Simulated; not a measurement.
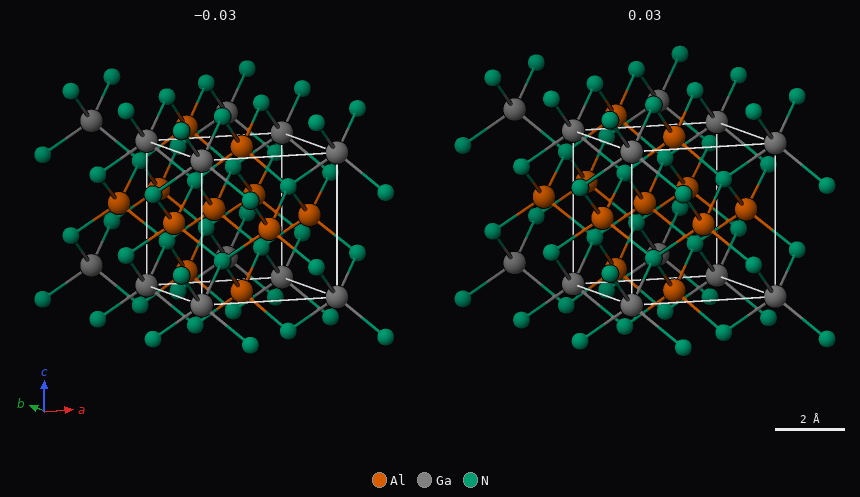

Solid Al$_{3}$GaN$_{4}$ (set up in P-43m), under equal strain along all axes (cell held, atoms relaxed), with energies (extrapolated to zero smearing) counted from the relaxed crystal, which is the row at zero. The picture shows the first and the last member. The picture is a ball-and-stick view of the cell of the calculation, repeated 1 × 2 × 1 with one cell outlined, seen slightly off an axis.

Computed with an electronic-structure code: DFT r2SCAN, scalar-relativistic, plane waves, PAW. Set-up: plane-wave cutoff 500 eV; k-point mesh 6 × 6 × 6; occupations gaussian; smearing width 0.02 eV; no spin polarisation; atoms relaxed in a fixed cell; force threshold 0.008 eV/Å.

| strain | energy (meV/atom) | a (Å) | band gap (eV) |
| --- | --- | --- | --- |
| −0.03 | 60.98 | 4.269 | 4.09 |
| −0.015 | 14.58 | 4.335 | 4.05 |
| 0.0 | 0.00 | 4.401 | 4.00 |
| 0.015 | ? | ? | ? |
| 0.03 | 51.08 | 4.533 | 3.35 |

Estimate the missing row from the others, and compare with the calculation.

Answer. A parabola through three neighbouring rows (−0.015, 0.0, 0.03) gives, with Lagrange weights, (−0.3333)(14.58) + (1.0000)(0.00) + (0.3333)(51.08) = 12.17 meV/atom. The calculation gives 13.34 meV/atom (a = 4.467 Å). The estimate is 1.17 meV/atom too low. For the gap a parabola through the rows −0.015, 0.0, 0.03 gives 3.77 eV, and the calculation 3.71 eV (semilocal gaps, lower than measured ones as a rule). From the first member to the last: Ga–N 1.891 → 2.006 Å, Al–N 1.835 → 1.949 Å.

The whole series:

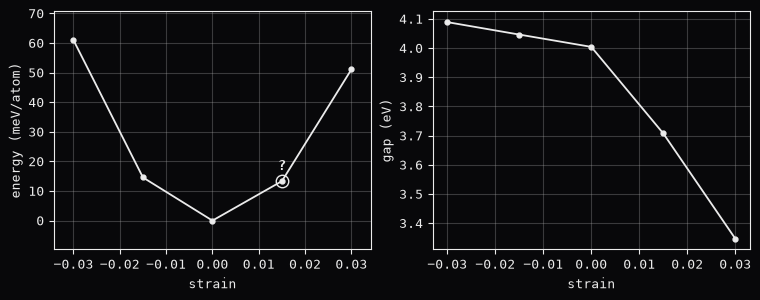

Each member starts from this one structure; whether another phase lies lower wasn't checked.

Wall time of the runs with 8 atoms in the input, where recorded: r2SCAN single point, 11 s on 2 threads of Intel Xeon at 2.5 GHz (Skylake/Cascade Lake); r2SCAN relaxation (4 runs), 9.6 to 13 s each on 2 threads of Intel Xeon Platinum 8488C (Sapphire Rapids). Launch command: `dft run input.yaml --threads 2 --pin off --max-ram 5120MiB --backend cpu --events-out ev --progress --plain --runs-dir out`. The times give a sense of scale, and aren't a controlled comparison. The hosts were shared, and the program was a development build.
